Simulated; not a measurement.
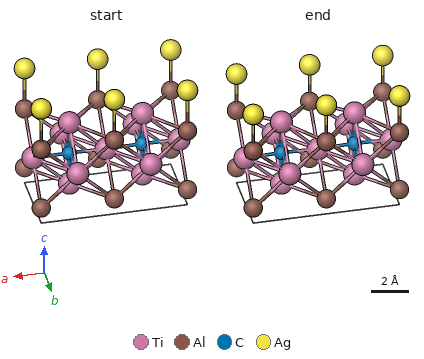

The structure of a slab of composition Ti4Al2AgC (cut from the Pm-3m phase) before (left) and after (right) a constrained relaxation, at one scale.

Style: ball-and-stick. Shown: the 2 × 1 repeat of the cell, outlined in the plane, without the vacuum, from a free direction.

Case: Ag put at a top Al site. The slab is the (1 0 0) face of Ti3AlC with Ag on it. 2 atoms are held fixed.

All numbers below come from DFT PBEsol, scalar-relativistic, plane waves, PAW. Settings: plane-wave cutoff 420 eV; k-point mesh 7 × 7 × 1; occupations gaussian; smearing width 0.1 eV; no spin polarisation; dipole correction; atoms relaxed in a fixed cell; force threshold 0.03 eV/Å; at most 70 steps.

**Summarise the run.**

The energy falls by 0.200 eV per cell of the calculation in 5 geometry steps. The largest force component left free by the constraints goes from 0.99 to 0.0081 eV/Å. The atom that moves furthest is the Ag atom (0.37 Å along the normal (−c)). Largest moves by element: Ag 0.37 Å, Al 0.11 Å, Ti 0.04 Å, C 0.03 Å. The cell stays as it was. Near-neighbour distances that change, for instance: Ag–Al 2.679 → 2.416 Å, Al–Ti 2.817 → 2.757 Å, Ti–Ti 2.898 → 2.939 Å, C–Ti 2.004 → 2.029 Å. Among the angles between lasting bonds that change: Ti–C–Ti 178.7° → 176.3°. The run took 3.9 min on 1 thread of Intel(R) Xeon(R) Processor @ 2.50GHz (Skylake/Cascade Lake) (shared host), peak memory 0.63 GiB.

Limits of the set-up: the periodic images lie only 4.1 Å apart, so the values are limited by the cell's size.
